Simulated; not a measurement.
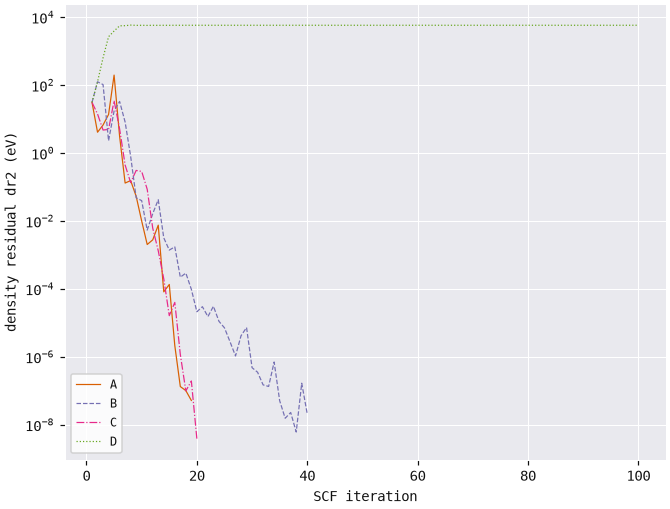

Several SCF runs on one cell, each with SCF settings of its own.
Ni3S4 (Fd-3m, 14 atoms in the cell); DFT, PBEsol+U, PAW, plane waves, scalar-relativistic; cutoff 420 eV, 3×3×3 k-mesh, Fermi–Dirac smearing of 0.03 eV, collinear spins, U = 2.2 eV on Ni d.

A: default SCF settings
B: Broyden, beta 0.3, history 3, no preconditioner
C: MSR1 mixing, preconditioner ldos
D: linear mixing, beta 0.3, no preconditioner

How did each run end?

Run A converged in 19 iterations. Run C converged in 20 iterations. Run B converged in 40 iterations. Run D stopped unconverged after 100 (the residual grew by about 2 orders of magnitude and ended in a two-step oscillation of the energy, not drawn).

The converged runs agree in energy within 1 meV per atom.

Timing: 4 timed runs behind this (inputs of 14 atoms; 1 unconverged or failed) lasted 17 s to 5.6 min of wall time each, on 2 threads of Arm Neoverse V1. The hosts were shared, and the program was a development build.
